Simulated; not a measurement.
AlCu3: several calculations on one system

**1. One mode**

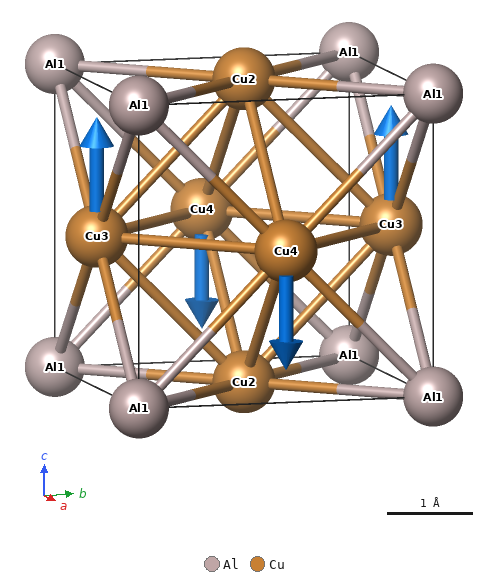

One vibrational mode of solid AlCu3 at 0.98 times its rest volume at the zone centre. Displacements are drawn as blue arrows; their common scale and sign are arbitrary. The picture is a ball-and-stick view of the cell of the calculation, seen slightly off an axis.

Level of theory: DFT PBEsol, scalar-relativistic, plane waves, PAW.

The input:
```yaml
crystal:
  lattice:
    - [3.6080409615, 0.0, 0.0]
    - [0.0, 3.6080409615, 0.0]
    - [0.0, 0.0, 3.6080409615]
  atoms:
    - { symbol: Al, position: [0.0, 0.0, 0.0] }
    - { symbol: Cu, position: [0.5, 0.5, 0.0] }
    - { symbol: Cu, position: [0.5, 0.0, 0.5] }
    - { symbol: Cu, position: [0.0, 0.5, 0.5] }
basis:
  ecutwfc: 420
kpoints:
  mp_grid: { grid: [12, 12, 12] }
hamiltonian:
  xc: pbesol
scf:
  occupations: { method: fermi_dirac, width: 0.15 }
output:
  eigenvalues: true
phonons:
  method: dfpt
  eigenvectors: true
  qmesh: [2, 2, 2]
  temperatures: { t_max: 1000, t_step: 100 }
  qpath:
    path:
      - [[0.0, 0.0, 0.0], [0.0, 0.5, 0.0], [0.5, 0.5, 0.0], [0.0, 0.0, 0.0], [0.5, 0.5, 0.5], [0.0, 0.5, 0.0]]
      - [[0.5, 0.5, 0.5], [0.5, 0.5, 0.0]]
    npoints: 8
```

Launched with:
```bash
dft run input.yaml --threads 2 --pin off --max-ram 6144MiB --backend cpu --events-out ev --progress --plain --runs-dir out
```

The frequencies depend somewhat on the k-mesh and the smearing.

Q: Describe the mode and give its frequency.

A: This is the T₂u mode (triply degenerate; one member of the set is drawn) at 172 cm⁻¹, the lowest optical level, silent by symmetry (neither infrared- nor Raman-active). The Al atoms stay at rest; atoms of one kind move against one another, with no net shift of their sublattice.

**2. One mode**

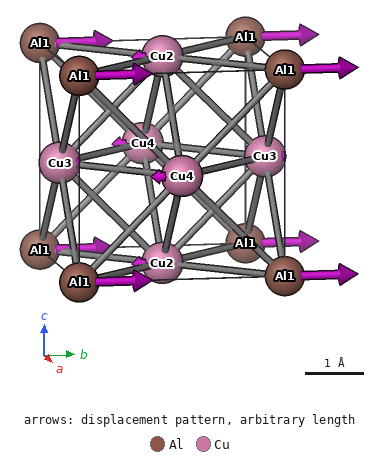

One vibrational mode of solid AlCu3 at 1.02 times its rest volume at the zone centre. The purple arrows give the relative displacements of the atoms. Style: ball-and-stick. Shown: the cell of the calculation, slightly off an axis.

Theory: DFT PBEsol, scalar-relativistic, plane waves, PAW. Set-up: plane-wave cutoff 420 eV; k-point mesh 12 × 12 × 12; occupations fermi dirac; smearing width 0.15 eV; no spin polarisation.

The frequencies depend somewhat on the k-mesh and the smearing.

Describe the mode and give its frequency.

Answer. This is the T₁u mode (triply degenerate; one member of the set is drawn) at 291 cm⁻¹, the highest optical level, infrared-active by symmetry. All motion is along b; the kinetic energy is shared as Al 75 %, Cu 25 %. In this calculation the crystal has no gap, so free carriers would screen its infrared response.

**3. Softest mode**

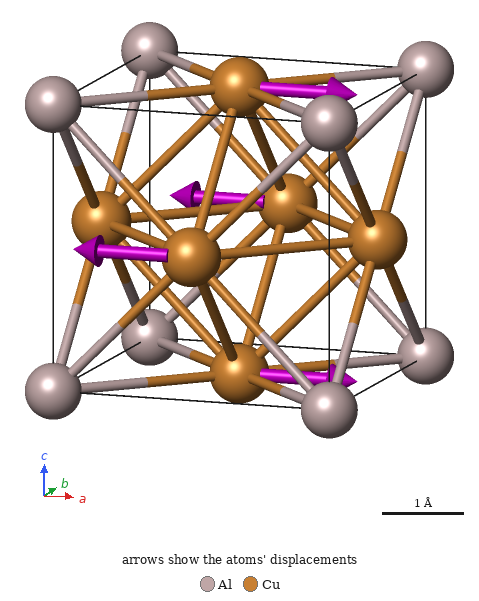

The lowest optical mode of solid AlCu3, space group Pm-3m (No. 221), at the zone centre. Displacements are drawn as purple arrows; their common scale and sign are arbitrary. Style: ball-and-stick. Shown: the cell of the calculation, slightly off an axis.

Computed with DFT PBEsol, scalar-relativistic, plane waves, PAW. Set-up: plane-wave cutoff 420 eV; k-point mesh 12 × 12 × 12; occupations fermi dirac; smearing width 0.15 eV; no spin polarisation.

The frequencies depend somewhat on the k-mesh and the smearing.

Q: Is this crystal at a minimum with respect to the drawn distortion?

A: Yes: this softest mode has a real frequency, and so have all others here. That speaks for this wave vector alone: the rest of the zone isn't judged here. This is the T₂u mode (triply degenerate; one member of the set is drawn) at 20.4 meV, the lowest optical level, silent by symmetry (neither infrared- nor Raman-active). The Al atoms stay at rest; atoms of one kind move against one another, with no net shift of their sublattice.

Cost: 3 timed runs behind this (PBEsol phonon) took 12 to 13 min of wall time each, on 2 threads of Arm Neoverse V1. The hosts were shared with other jobs. The program was a development build.
